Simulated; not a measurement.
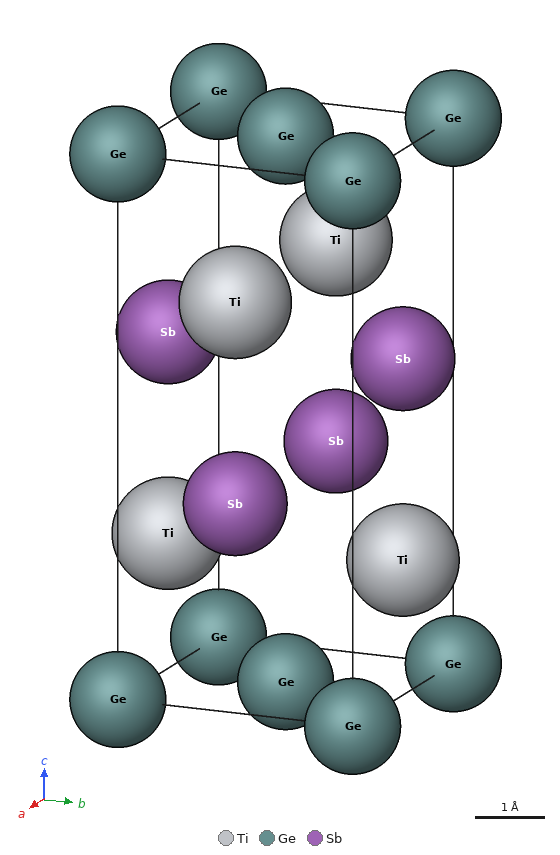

Crystal structure, spheres-only style, seen slightly off an axis. Lines trace the edges of the simulation cell.

Input used:
```yaml
crystal:
  lattice:
    - [3.7273001662, 0.0, 0.0]
    - [0.0, 3.7273001662, 0.0]
    - [0.0, 0.0, 8.2580454858]
  atoms:
    - { symbol: Ti, position: [0.5, 0.0, 0.2475090902] }
    - { symbol: Ti, position: [0.0, 0.5, 0.7524909098] }
    - { symbol: Ge, position: [0.0, 0.0, 0.0] }
    - { symbol: Ge, position: [0.5, 0.5, 0.0] }
    - { symbol: Sb, position: [0.5, 0.0, 0.6165235444] }
    - { symbol: Sb, position: [0.0, 0.5, 0.3834764556] }
basis:
  ecutwfc: 420
kpoints:
  mp_grid: { grid: [10, 10, 6] }
  band_path:
    path:
      - [[0.0, 0.0, 0.0], [0.0, 0.5, 0.0], [0.5, 0.5, 0.0], [0.0, 0.0, 0.0], [0.0, 0.0, 0.5], [0.0, 0.5, 0.5], [0.5, 0.5, 0.5], [0.0, 0.0, 0.5]]
      - [[0.0, 0.5, 0.0], [0.0, 0.5, 0.5]]
      - [[0.5, 0.5, 0.0], [0.5, 0.5, 0.5]]
    npoints: 14
hamiltonian:
  xc: pbe
scf:
  occupations: { method: gaussian, width: 0.1 }
  n_extra_bands: 15
output:
  forces: true
  stress: true
  eigenvalues: true
  populations: true
  dos: { projected: true, de: 0.02, nscf_kmesh: { grid: [15, 15, 9] } }
  bader: true
  write_density: true
  write_potential: true
  elf: true
  volumetric_format: npy
```
Run as:
```sh
dft run input.yaml --threads 1 --pin off --max-ram 2560MiB --backend cpu --events-out ev --progress --plain --runs-dir out
```

Run with an electronic-structure code, DFT PBE, scalar-relativistic, plane waves, PAW and these settings: plane waves up to 420 eV, k-mesh 10×10×6, Gaussian smearing of 0.1 eV, no spin polarisation.

Q: State the Bader charges by element.

A: Ti +1.18 e; Ge -0.52 e; Sb -0.65 e.

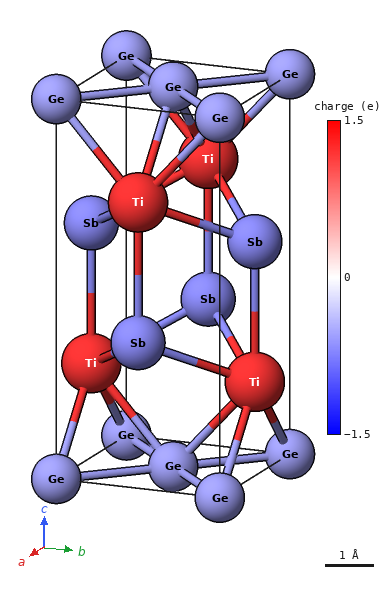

The atoms coloured by those charges.

The model was built from a measured structure from the Crystallography Open Database. Earlier steps of the study may have refined or changed the cell and positions. A calculation with the program used it as input.

Timing: the PBE single point behind this (6 atoms in its input) took 90 s (wall time) on one thread of AMD EPYC 9R14 (Zen 4). The host was shared with other jobs. The program was a development build.
